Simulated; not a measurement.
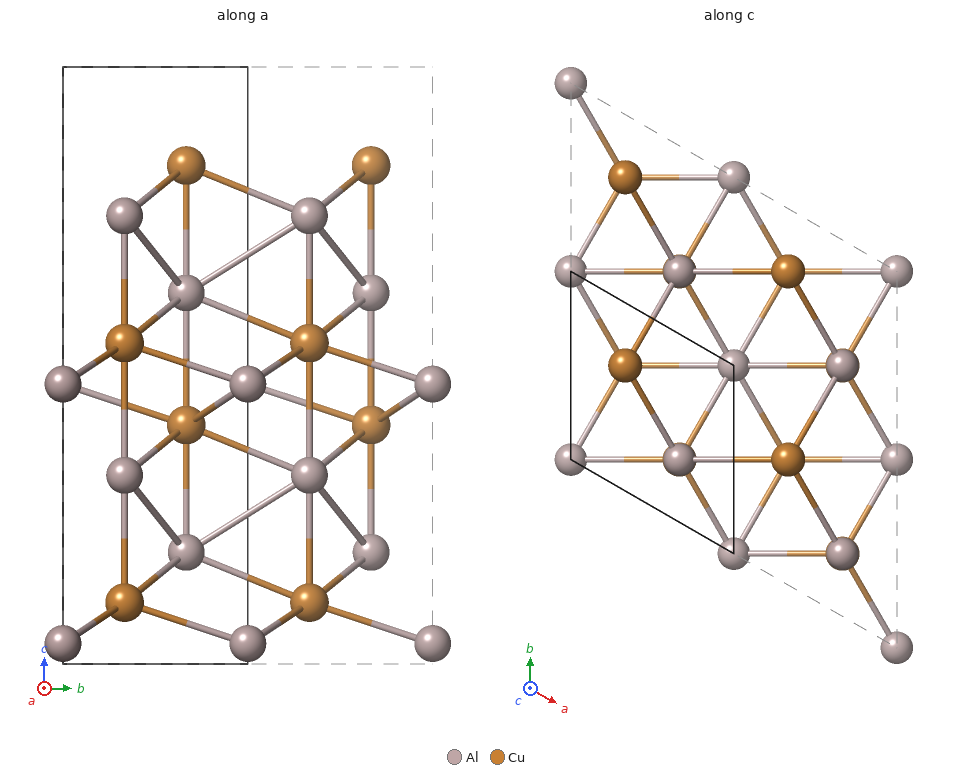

Ball-and-stick representation of a periodic structure, projected along the a axis and along the c axis. The drawing covers 2×2×1 cells, and the solid lines enclose one conventional unit cell.

Al3Cu2, space group P3m1 (No. 156), a = 4.10 Å, b = 4.10 Å, c = 11.46 Å, α = 90.00°, β = 90.00°, γ = 120.00°.

Electronic-structure method: DFT PBEsol, scalar-relativistic, plane waves, PAW. Parameters: a kinetic-energy cutoff of 420 eV, k-points about 0.14 Å⁻¹ apart, Gaussian smearing of 0.15 eV, no spin polarisation.

Is the electronic structure metallic or gapped?

No gap: in this calculation bands cross the Fermi level.

State the hydrostatic pressure.

The computed pressure is -3.3 GPa (stretched: it would shrink).

Provenance: a structure listed in the Materials Project. The crystal was then opened or pressed together across a cut. A calculation with the program used it as input.

At this level of theory the run's own cell isn't at rest (forces up to 1.0 eV/Å), so its distances can differ from those at equilibrium, the more so the softer the solid.

The PBEsol single point behind this (10 atoms in its input) needed 23 s of wall time on 2 threads of Intel Xeon 6975P-C (Granite Rapids), with a peak memory of 0.86 GiB. The host was shared, so the time is rough. The program was a development build.
